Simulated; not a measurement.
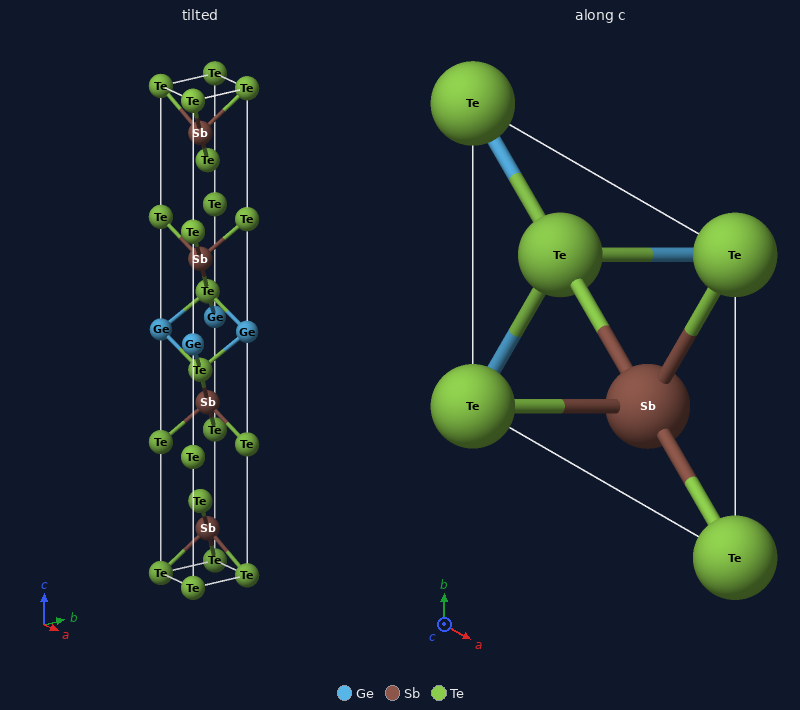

The crystal in a ball-and-stick representation, seen slightly off an axis and along the c axis. Thin lines show the conventional unit cell, with boundary atoms drawn in all their periodic places. Cell: a = 4.148 Å, b = 4.148 Å, c = 23.587 Å, α = 90.00°, β = 90.00°, γ = 120.00°.

What structure is drawn here?

The solid is GeSb4Te7. The lattice is primitive hexagonal and the space group P-3m1 (No. 164). The cell comprises 1 formula unit: 1 Ge, 4 Sb, 7 Te. Ge is coordinated by six Te in an octahedral arrangement at about 2.9 Å. Sb bonds to six Te in a distorted octahedral arrangement at about 3.0 to 3.1 Å. Counting atoms within bonding range gives coordination numbers of Te 3 to 6 (mean 4.3). The bonds build GeSb2Te4 and Sb2Te3 layers parallel to (001).

The model was built from a structure listed in the Materials Project. The cell was then strained or its atoms displaced on purpose. The atoms were relaxed in a fixed cell with DFT PBE, scalar-relativistic, plane waves, PAW.

At this level of theory the run's own cell isn't at rest (compressed, at 5 GPa), so its distances can differ from those at equilibrium, the more so the softer the solid.

The PBE relaxation behind this (12 atoms in its input) needed 3.6 min of wall time on 2 threads of virtual AMD Turin (Zen 5), with a peak memory of 1.5 GiB. The command was `dft run input.yaml --threads 2 --pin off --max-ram 5120MiB --backend cpu --events-out ev --progress --plain --runs-dir out`. The host was shared, so the time is rough. The program was a development build.
